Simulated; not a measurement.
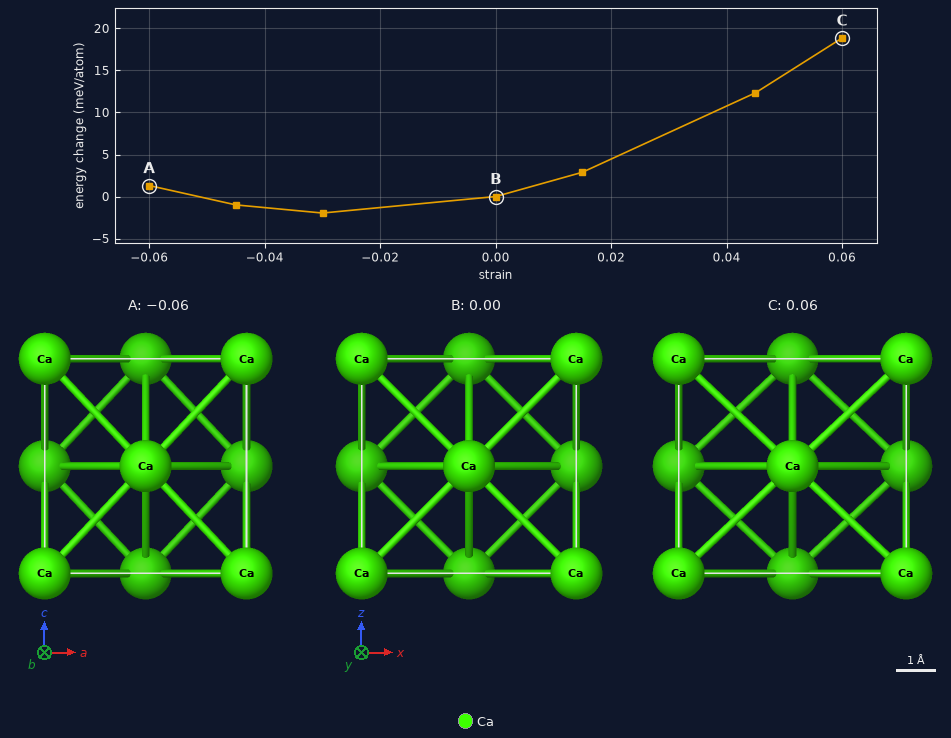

Crystalline Ca (Fm-3m): the cell is strained along x alone, with the atoms kept at their fractional coordinates. x, y and z are the Cartesian axes of the input. The lettered frames are marked on the plot. Style: ball-and-stick. Shown: the conventional cell (4 times the calculation's cell), along the b axis. Lengths and directions refer to the drawn axes.

All numbers below come from an electronic-structure code, DFT PBE, scalar-relativistic, plane waves, PAW. Settings: plane-wave cutoff 420 eV; k-point mesh 14 × 14 × 14; occupations gaussian; smearing width 0.15 eV; no spin polarisation. Energies (free energies at the smearing named) are counted from the cell as listed in its source, which wasn't relaxed.

Q: What does the scan show?

A: The lowest computed point lies at the strain −0.03 (−2.0 meV/atom). The end points stand at 1.3 meV/atom (−0.06) and 18.9 meV/atom (0.06). The distortion takes the space group from Fm-3m to I4/mmm. At the strain −0.06 the cell of the drawing goes a 5.588 → 5.253 Å.

The computed points:

| strain | energy change (meV/atom) |
| --- | --- |
| −0.060 | 1.3 |
| −0.045 | −1.0 |
| −0.030 | −2.0 |
| 0.000 | 0.0 |
| 0.015 | 2.9 |
| 0.045 | 12.3 |
| 0.060 | 18.9 |

Cost: 7 of the runs behind this (PBE single point) took 2.2 to 6.2 s of wall time each (median 5.1 s), on one thread of Arm Neoverse V1 (where recorded). Some hosts were shared with other jobs. The program was a development build.
